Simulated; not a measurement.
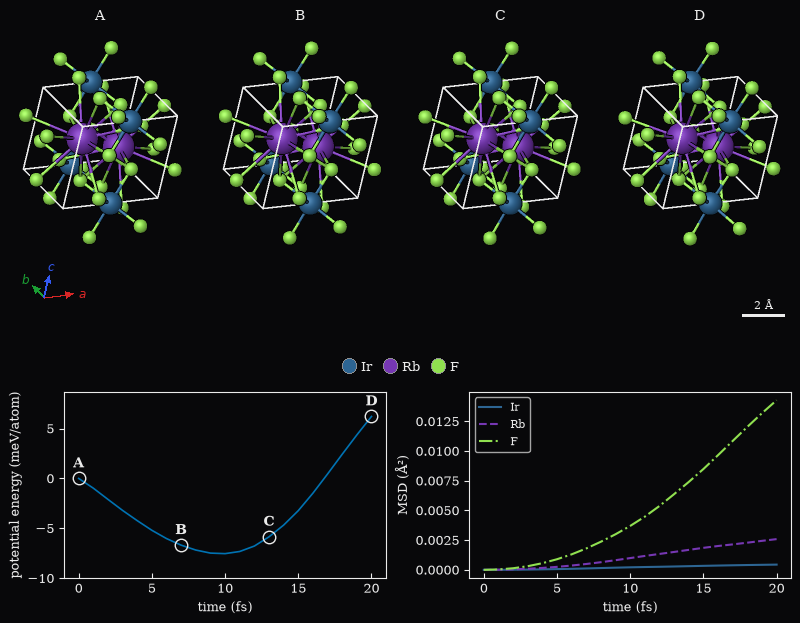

Molecular dynamics of a 9-atom cell of Rb2IrF6 (set up in P-3m1), 20 fs long. Frames (A at 0 fs, B at 7 fs, C at 13 fs, D at 20 fs) and the history of the run. A ball-and-stick model of the reduced simulation cell, seen slightly off an axis. Bonds to atoms that aren't drawn are left out. Lengths and directions refer to the drawn axes.

Level of theory: DFT, PAW plane waves, PBE. Run with plane-wave cutoff 420 eV; k-point mesh 3 × 3 × 3; cold smearing 0.15 eV; Langevin thermostat (NVT); set temperature 300 K; time step 1 fs.

Input
```yaml
crystal:
  lattice:
    - [2.96794005, 5.14062297, 0.0]
    - [-2.96794, 5.14062294, 0.0]
    - [0.0, 0.0, 4.765066]
  atoms:
    - { symbol: Ir, position: [0.0, 0.0, 0.5] }
    - { symbol: Rb, position: [0.6667, 0.6666, 0.20338] }
    - { symbol: Rb, position: [0.3333, 0.3334, 0.79662] }
    - { symbol: F, position: [0.15652, 0.15648, 0.2798] }
    - { symbol: F, position: [0.687, 0.15652, 0.2798] }
    - { symbol: F, position: [0.15648, 0.687, 0.2798] }
    - { symbol: F, position: [0.313, 0.84352, 0.7202] }
    - { symbol: F, position: [0.84352, 0.84348, 0.7202] }
    - { symbol: F, position: [0.84348, 0.313, 0.7202] }
kpoints:
  mp_grid: { grid: [3, 3, 3] }
magnetization:
  spin_polarized: false
scf:
  occupations: { method: cold, width: 0.15 }
hamiltonian:
  pseudopotentials: { kind: paw }
  xc: pbe
basis:
  ecutwfc: 420
md:
  timestep: 1.0
  n_steps: 20
  ensemble: nvt_langevin
  temperature: 300.0
  initial_velocities: maxwell_boltzmann
  seed: 838243
```

Run as
```bash
dft run input.yaml --threads 2 --pin off --max-ram 2560MiB --backend cpu --events-out ev --progress --plain --runs-dir out
```

Question: Describe the run.

Answer: Root-mean-square distances from the starting positions over the second half, with the common drift of all atoms taken out: F 0.09 Å, Rb 0.04 Å, Ir 0.02 Å. The run lasts only 20 fs, too short to tell vibration from diffusion. The mean temperature in the second half is 241 K (standard deviation 41 K). The potential energy still changes at the end, so equilibrium isn't shown. The potential energy in the second half lies on average 2.1 meV per atom below the first frame.

Limits of the set-up: the k-point mesh may be coarse for a cell with partly filled bands; an odd number of electrons was run without spin polarisation, which fails if the electron would localise.

Timing: the run behind this (9 atoms in its input) took 2 min of wall time on 2 threads of Arm Neoverse V1. The host was shared, and the program was a development build.
